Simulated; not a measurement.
# ZnSe: band-structure calculation (part 2 of 2)

ZnSe (4 atoms in the cell); DFT, HSE06, plane waves, PAW, no spin polarisation; cutoff 420 eV, 6×6×4 k-mesh, fixed occupations. The structure derives from an entry of the Crystallography Open Database. The geometry comes from this level: r2SCAN.

Geometry of the input (Å; fractional positions):
```
3.9998  0.0000  0.0000
-1.9999  3.4639  0.0000
0.0000  0.0000  6.5695
Zn 0.3333  0.6667  0.0055
Zn 0.6667  0.3333  0.5055
Se 0.3333  0.6667  0.3795
Se 0.6667  0.3333  0.8795
```

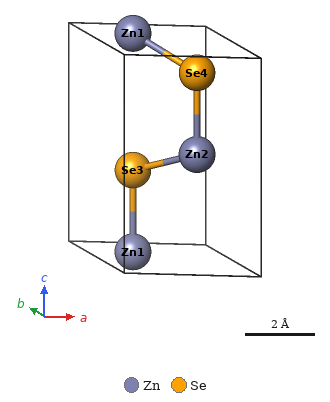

Figure 1. The structure as given in the input (ball-and-stick view of the cell of the calculation, seen slightly off an axis; atoms are numbered from 1 in the order of the input).

Log, continued:
```
SCF iter   1: F=—  HF=-17582.341355 eV  |F-HF|=—  |Δ(HF+E_count)|=         —  Δρ=9.58e-5  dr2=1.48e-5  ethr=1.45e-6  ⟨swp⟩=2.9  Hψ=1568  notcnv=0
preconditioner: auto → none  [insulator: Δε(μ)=2.460 eV  Ē_g=12.970 eV  n_scr=22 (ndim 8)  ℏωp=23.4 eV  f_vac=0.114]
SCF iter   2: F=—  HF=-17582.341366 eV  |F-HF|=—  |Δ(HF+E_count)|=   1.12e-5  Δρ=3.93e-5  dr2=7.57e-7  ethr=7.91e-9  ⟨swp⟩=4.0  Hψ=2759  notcnv=0
SCF iter   3: F=—  HF=-17582.341369 eV  |F-HF|=—  |Δ(HF+E_count)|=   2.82e-6  Δρ=1.60e-5  dr2=8.23e-8  ethr=1.34e-9  ⟨swp⟩=3.2  Hψ=1698  notcnv=0
SCF iter   4: F=—  HF=-17582.341369 eV  |F-HF|=—  |Δ(HF+E_count)|=   5.86e-8  Δρ=4.44e-6  dr2=2.61e-8  ethr=1.42e-10  ⟨swp⟩=3.4  Hψ=2024  notcnv=0  defer=2
SCF iter   5: F=-17582.341369 eV  HF=-17582.341369 eV  |F-HF|=2.00e-10  |Δ(HF+E_count)|=  6.29e-10  Δρ=6.24e-7  dr2=6.00e-10  ethr=4.60e-11  ⟨swp⟩=3.1  Hψ=1901  notcnv=0  defer=1
SCF 3 converged in 5 iterations: F = -17582.341369 eV  dr2 = 6.00e-10
  Residual-converged pass: ⟨swp⟩=4.0  Hψ=2135  notcnv=0  max |occ|·‖R‖ = 5.9e-7 eV (tolerance 6.3e-7 eV)  dr2=6.00e-10  dr2_onsite=2.89e-10  max |Δocc| = 0.0e0
hybrid outer 2: dexx = +2.213e-6 eV, tail = 7.20e-8 eV, Δε = 3.57e-3 eV (about 1.15e-4 eV left of the loop's levels), ΔF = 3.05e-4 eV/Å (tail 1.12e-4)
NSCF: frozen V_eff on 6 k-points
hybrid SCF converged: 2 outer / 11 inner (+3 warm-up), last move |dexx| = 2.21e-6 eV, tail = 7.20e-8 eV
Stability not checked: this state was not tested for a lower state beside it, because the functional holds exact exchange (a hybrid, or Hartree-Fock), whose exchange loop this test does not read (fock_operator; see scf.lower_state_search)
Free energy (F): -17582.341358 eV
Frozen-core exchange: fock
Harris-Foulkes:  -17582.341358 eV  (|F-HF|=2.00e-10)
Internal energy: -17582.341358 eV  (E = F + TS)
E sigma→0 (E₀):  -17582.341358 eV
Fermi energy:    6.169134 eV
--- Per-component energies (eV) ---
  E_band       = -909.795646
  E_kinetic    = 498.106228
  E_local      = -8817.292023  (includes V_loc(G=0)·N_el)
  E_nonlocal   = 44.727939
  E_hartree    = 4096.120362
  E_xc         = -384.705843
  E_vxc        = -240.190053  (∫ρ·V_xc dr)
  E_exx        = -220.343769  (= α·E_x^exact, valence–valence)
  E_paw        = -7363.365917  (= ΣΔE_a)
  E_vpaw       = -146.698788  (= ΣTr[D̂ρ^β])
  E_aug_tail   = -0.001827  (compensation charges beyond the density's cutoff)
  E_ewald      = -5434.725884
  E_core_change = -0.860626  (= ΣΔE_core)
  E_smearing   = -0.000000  (= −TS)
  E_closure    = 0.000002  (closes the sum)
  Σ components = -17582.341358   (vs F -17582.341358, Δ=0.00e0)
--- Forces (eV/Å), atoms counted from 1 ---
  atom   1  Zn     0.00000000     0.00000000    -0.00248666
  atom   2  Zn    -0.00000000    -0.00000000    -0.00248666
  atom   3  Se     0.00000000     0.00000000     0.00243412
  atom   4  Se     0.00000000     0.00000000     0.00243412
  max |Σ_I F_I| component: 1.05e-4 eV/Å
--- Stress (GPa, compression-positive) ---
        1.231396       0.000000       0.000000
        0.000000       1.231396       0.000000
        0.000000      -0.000000       1.154081
  P = ⅓ Tr σ = 1.2056 GPa (12.056 kbar)
--- Band table (eV; the first three rows and the last of 21) ---
  k-point 0: bands = ["-44.2463", "-44.2462", "-44.2440", "-44.2440", "-44.2439", "-44.2439", "-44.2390", "-44.2390", "-44.2390", "-44.2390", "-8.2313", "-7.3686", "-2.1052", "-2.0954", "-2.0954", "-2.0366", "-2.0366", "-1.8057", "-1.8057", "-1.7624", "-1.7624", "-1.5987", "0.5840", "5.2139", "5.2139", "6.0767", "6.1691", "6.1691", "8.6298", "9.6042", "12.9968", "12.9968", "13.2881"]
  k-point 1: bands = ["-44.2463", "-44.2462", "-44.2440", "-44.2440", "-44.2439", "-44.2439", "-44.2390", "-44.2390", "-44.2390", "-44.2390", "-8.1196", "-7.5121", "-2.0891", "-2.0888", "-2.0888", "-2.0473", "-2.0473", "-1.7978", "-1.7978", "-1.7922", "-1.7671", "-1.7671", "1.2934", "4.7926", "5.3410", "5.3410", "6.0144", "6.0144", "9.6571", "9.7696", "12.9879", "13.1107", "13.1107"]
  k-point 2: bands = ["-44.2462", "-44.2462", "-44.2440", "-44.2440", "-44.2440", "-44.2440", "-44.2390", "-44.2390", "-44.2390", "-44.2390", "-7.8315", "-7.8315", "-2.0702", "-2.0702", "-2.0702", "-2.0702", "-2.0061", "-2.0061", "-1.7809", "-1.7809", "-1.7809", "-1.7809", "2.8842", "2.8842", "5.6641", "5.6641", "5.6641", "5.6641", "10.1114", "10.1114", "13.5089", "13.5089", "13.5089"]
  k-point 20: bands = ["-44.2461", "-44.2461", "-44.2439", "-44.2439", "-44.2439", "-44.2439", "-44.2389", "-44.2389", "-44.2389", "-44.2389", "-7.1381", "-7.1381", "-1.9812", "-1.9812", "-1.9715", "-1.9715", "-1.8204", "-1.8204", "-1.8066", "-1.8066", "-1.4897", "-1.4897", "1.0209", "1.0209", "2.9358", "2.9358", "4.7543", "4.7543", "11.0412", "11.0412", "13.1401", "13.1401", "14.4901"]
```

File bands.tsv:
```
# k_distance	band_0	band_1	band_2	band_3	band_4	band_5	band_6	band_7	band_8	band_9	band_10	band_11	band_12	band_13	band_14	band_15	band_16	band_17	band_18	band_19	band_20	band_21	band_22	band_23	band_24	band_25	band_26	band_27	band_28	band_29	band_30	band_31	band_32
# fermi_ev = 6.169134
# lock_threshold_ev = 1e-6
# [0, 0, 0] at k_distance = 0.000000
# [0.5, 0, 0] at k_distance = 0.906951
# [0.3333333333, 0.3333333333, 0] at k_distance = 1.430579
# [0, 0, 0.5] at k_distance = 2.581853
# [0.5, 0, 0.5] at k_distance = 3.488803
# [0.3333333333, 0.3333333333, 0.5] at k_distance = 4.012432
# levels_relative_to = fermi_ev
# free_energy_ev = -17582.341358
# largest_residual_norms_ev = 1.458e-4 1.680e-4 2.300e-4 2.304e-4 2.307e-4 2.310e-4 1.231e-4 1.236e-4 1.237e-4 1.238e-4 2.699e-4 4.029e-4 1.619e-3 1.624e-3 1.625e-3 2.758e-3 2.766e-3 3.121e-3 3.133e-3 2.846e-3 2.367e-3 2.370e-3 5.202e-4 1.265e-3 1.267e-3 8.756e-4 8.754e-4 1.022e-3 6.585e-4 8.461e-4 1.460e-3 1.459e-3 1.460e-3
0.000000	-50.415419	-50.415308	-50.413123	-50.413123	-50.413058	-50.413058	-50.408157	-50.408157	-50.408086	-50.408086	-14.400396	-13.537751	-8.274293	-8.264515	-8.264515	-8.205690	-8.205690	-7.974837	-7.974837	-7.931537	-7.931537	-7.767826	-5.585118	-0.955281	-0.955281	-0.092466	0.000000	0.000000	2.460700	3.435027	6.827694	6.827694	7.118975
0.906951	-50.415300	-50.415274	-50.413111	-50.413065	-50.413059	-50.412970	-50.408078	-50.408074	-50.408017	-50.407977	-13.542645	-13.246225	-8.210763	-8.191763	-8.074798	-8.071436	-8.067967	-8.015203	-7.941161	-7.909815	-7.786049	-7.702761	-5.297841	-4.527946	-3.453334	-2.323393	-1.807234	-0.942006	4.070028	4.707038	5.731492	7.467690	8.274520
1.430579	-50.415275	-50.415275	-50.413085	-50.413056	-50.413056	-50.412985	-50.408033	-50.408033	-50.408030	-50.408003	-13.319518	-13.319518	-8.227865	-8.114945	-8.114945	-8.063408	-7.992090	-7.992090	-7.976561	-7.945847	-7.679049	-7.679049	-4.672731	-4.672731	-3.981110	-2.484159	-2.484159	-2.274905	4.749422	6.778499	6.778499	8.636267	8.826894
2.581853	-50.415371	-50.415371	-50.413094	-50.413094	-50.413094	-50.413094	-50.408123	-50.408123	-50.408123	-50.408123	-14.000679	-14.000679	-8.239331	-8.239331	-8.239331	-8.239331	-8.175241	-8.175241	-7.950042	-7.950042	-7.950042	-7.950042	-3.284948	-3.284948	-0.505065	-0.505065	-0.505065	-0.505065	3.942228	3.942228	7.339739	7.339739	7.339739
3.488803	-50.415293	-50.415293	-50.413083	-50.413083	-50.413014	-50.413014	-50.408073	-50.408073	-50.407997	-50.407997	-13.387062	-13.387062	-8.191714	-8.191714	-8.132010	-8.132010	-8.018716	-8.018716	-7.930729	-7.930729	-7.748070	-7.748070	-5.336672	-5.336672	-1.748140	-1.748140	-1.699802	-1.699802	3.924793	3.924793	5.700218	5.700218	9.537488
4.012432	-50.415281	-50.415281	-50.413052	-50.413052	-50.413034	-50.413034	-50.408031	-50.408031	-50.408016	-50.408016	-13.307244	-13.307244	-8.150360	-8.150360	-8.140651	-8.140651	-7.989549	-7.989549	-7.975749	-7.975749	-7.658819	-7.658819	-5.148274	-5.148274	-3.233333	-3.233333	-1.414837	-1.414837	4.872033	4.872033	6.970930	6.970930	8.320947
```

File rho_z.tsv:
```
# z_ang	rho[e/angstrom^3]
# format = dft-planar-average/11
# lattice	3.999775659	0.000000000	0.000000000
# lattice	-1.999887830	3.463907330	0.000000000
# lattice	0.000000000	0.000000000	6.569457879
# sites	4
# site	30	0.000000000	2.309271553	0.035926413
# site	30	1.999887830	1.154635777	3.320655353
# site	34	0.000000000	2.309271553	2.493314870
# site	34	1.999887830	1.154635777	5.778043809
0.000000	1.302341e0
0.145988	1.148470e0
0.291976	7.396790e-1
0.437964	3.976419e-1
0.583952	2.192347e-1
0.729940	1.385085e-1
0.875928	1.002834e-1
1.021916	8.491336e-2
1.167904	8.476333e-2
1.313892	9.550628e-2
1.459880	1.167442e-1
1.605867	1.482440e-1
1.751855	1.953229e-1
1.897843	2.835259e-1
2.043831	4.660337e-1
2.189819	8.016370e-1
2.335807	1.232530e0
2.481795	1.488729e0
2.627783	1.364005e0
2.773771	1.035694e0
2.919759	8.491052e-1
3.065747	9.632787e-1
3.211735	1.231312e0
3.357723	1.275521e0
3.503711	9.536800e-1
3.649699	5.475254e-1
3.795687	2.911847e-1
3.941675	1.711471e-1
4.087663	1.158793e-1
4.233651	9.026694e-2
4.379639	8.333184e-2
4.525627	8.883312e-2
4.671614	1.048261e-1
4.817602	1.311689e-1
4.963590	1.688722e-1
5.109578	2.316029e-1
5.255566	3.586970e-1
5.401554	6.133283e-1
5.547542	1.018129e0
5.693530	1.402544e0
5.839518	1.472087e0
5.985506	1.202217e0
6.131494	9.082703e-1
6.277482	8.699058e-1
6.423470	1.100045e0
```

File v_z.tsv:
```
# z_ang	v_es[eV]	v_tot[eV]
# format = dft-planar-average/11
# xc	hse06
# density_cutoff_ev	1680
# datasets	Zn=:simpson_from_first_knot:soft:fock:shift=0	Se=:simpson_from_first_knot:soft:fock:shift=0
# lattice	3.999775659	0.000000000	0.000000000
# lattice	-1.999887830	3.463907330	0.000000000
# lattice	0.000000000	0.000000000	6.569457879
# sites	4
# site	30	0.000000000	2.309271553	0.035926413
# site	30	1.999887830	1.154635777	3.320655353
# site	34	0.000000000	2.309271553	2.493314870
# site	34	1.999887830	1.154635777	5.778043809
0.000000	2.994420e-1	-9.199630e0
0.145988	1.587040e0	-7.467655e0
0.291976	2.945537e0	-5.487066e0
0.437964	4.342258e0	-3.320165e0
0.583952	5.848899e0	-9.709804e-1
0.729940	7.392547e0	1.343558e0
0.875928	8.803226e0	3.194747e0
1.021916	9.734974e0	4.210513e0
1.167904	1.012706e1	4.550485e0
1.313892	1.018967e1	4.502692e0
1.459880	9.870709e0	3.996550e0
1.605867	8.967647e0	2.742054e0
1.751855	7.655958e0	9.353112e-1
1.897843	6.476084e0	-7.797842e-1
2.043831	5.631470e0	-2.166430e0
2.189819	4.997716e0	-3.323580e0
2.335807	4.387024e0	-4.404410e0
2.481795	3.459868e0	-5.685518e0
2.627783	2.210579e0	-7.203082e0
2.773771	9.716142e-1	-8.676891e0
2.919759	-1.762137e-2	-9.809399e0
3.065747	-4.954963e-1	-1.029243e1
3.211735	-1.734912e-1	-9.820202e0
3.357723	9.118265e-1	-8.388695e0
3.503711	2.269760e0	-6.495049e0
3.649699	3.630127e0	-4.432082e0
3.795687	5.085165e0	-2.159019e0
3.941675	6.622007e0	2.119651e-1
4.087663	8.135095e0	2.359917e0
4.233651	9.345469e0	3.809202e0
4.379639	9.983731e0	4.441313e0
4.525627	1.019422e1	4.569428e0
4.671614	1.009295e1	4.326695e0
4.817602	9.495466e0	3.469835e0
4.963590	8.329475e0	1.866331e0
5.109578	7.023267e0	3.707967e-2
5.255566	6.018461e0	-1.509216e0
5.401554	5.296170e0	-2.767007e0
5.547542	4.710199e0	-3.857126e0
5.693530	3.977663e0	-5.006622e0
5.839518	2.854881e0	-6.429636e0
5.985506	1.572544e0	-7.964556e0
6.131494	4.319391e-1	-9.304412e0
6.277482	-3.404458e-1	-1.015241e1
6.423470	-4.455534e-1	-1.018959e1
```

Results in brief:

| quantity | value |
| --- | --- |
| outcome | converged |
| space group (tolerance 0.01 Å) | P6₃mc (186) |
| electrons treated | 56 |
| free energy | −17582.3414 eV |
| Fermi energy | 6.169 eV |
| gap on the k-point mesh | 2.46 eV |
| pressure | 1.21 GPa |
| largest force (length of the vector) | 0.002 eV/Å |
| hardware | 2 threads of Arm Neoverse N1, 98 GiB of memory available, shared host |
| wall time | 5.9 min (CPU time 11 min) |
| peak memory | 1.9 GiB |

Remarks:

The program warns: the exchange loop's threshold is looser than advised for the stress; the SCF threshold is looser than advised for the printed stress.
